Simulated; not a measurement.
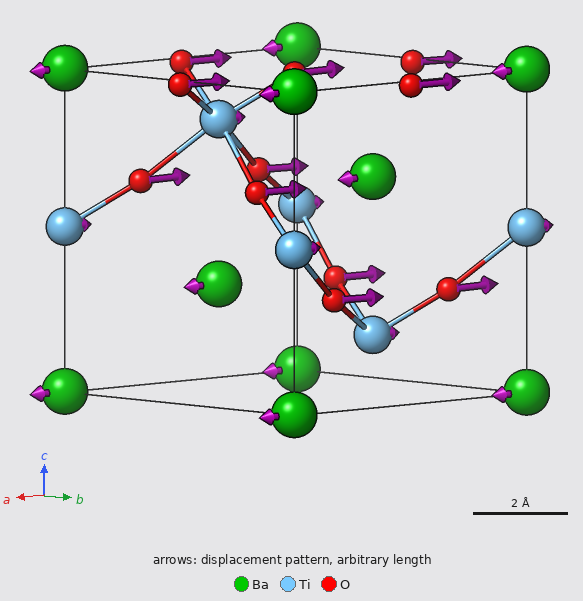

The lowest optical mode of a crystal of BaTiO$_{3}$, space group R3m (No. 160), at the zone centre. The purple arrows give the relative displacements of the atoms. Style: ball-and-stick. Shown: the conventional cell (3 times the calculation's cell), from a free direction. Lengths and directions refer to the drawn axes. Only the shorter bonds are drawn.

These are results of an electronic-structure code, DFT PBE+U, scalar-relativistic, plane waves, PAW, not measurements. Settings: plane-wave cutoff 420 eV; k-point mesh 6 × 6 × 6; occupations fixed; U Ti 4.0 eV; no spin polarisation.

Frequencies are those without the non-analytic (LO–TO) term.

Q: Is this crystal at a minimum with respect to the drawn distortion?

A: Yes: this softest mode has a real frequency, and so have all others here. That speaks for this wave vector alone: the rest of the zone isn't judged here. This is the E mode (doubly degenerate; one member of the set is drawn) at 151 cm⁻¹, the lowest optical level, infrared- and Raman-active by symmetry. The O and Ti sublattices move against the Ba sublattice, along a; the kinetic energy is shared as O 58 %, Ba 36 %, Ti 6 %. Its infrared intensity is 40 (D/Å)²/amu for the set.

Time and hardware: the PBE+U phonon run behind this needed 6.7 min of wall time on 4 threads of Arm Neoverse V2, with a peak memory of 3.1 GiB. Launch command: `dft run input.yaml --threads 4 --pin off --max-ram 12288MiB --backend cpu --events-out ev --progress --plain --runs-dir out`. The host was shared, and the program was a development build.
